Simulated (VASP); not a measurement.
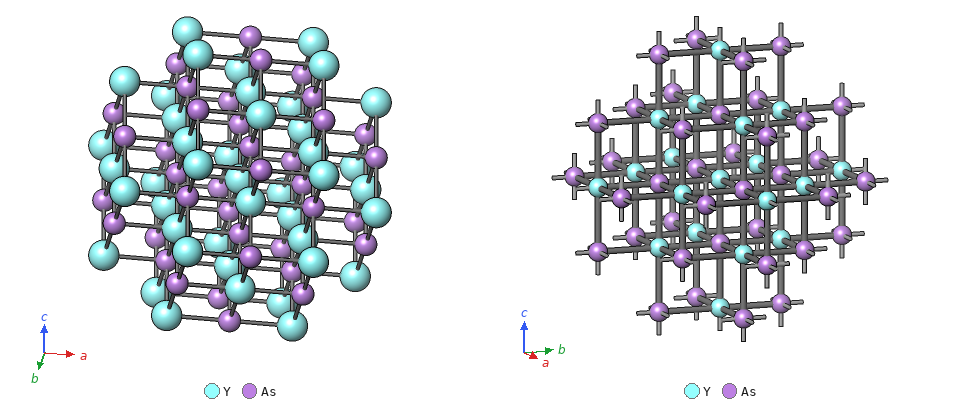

Left: the structure. Right: its underlying net. Nodes are coloured by element. Short stubs are edges that leave the cut-out.

The compound is YAs (space group Fm-3m, No. 225), taken as an entry of the Crystallography Open Database, as set up for an electronic-structure calculation.

Bonds are taken as As–Y below 3.3 Å. Simplification: prune 0- and 1-connected atoms, fold 2-connected ones into links.

The result is a uninodal 6-connected, three-periodic net: Y and As are 6-connected nodes. It is the pcu net, known from NaCl, ReO3 and the B-X framework of perovskite. It is a single net, without interpenetration.

```
    node  links  point symbol  coordination sequence
Y and As      6      4^12.6^3         6 18 38 66 102
```

Time and hardware: the PBE single point behind this (2 atoms in its input) took 19 s on one MPI rank of Intel Xeon Platinum 8488C (Sapphire Rapids). Launch command: `mpirun -np 1 vasp_std > vasp.out`. The host was shared, so the time is rough.
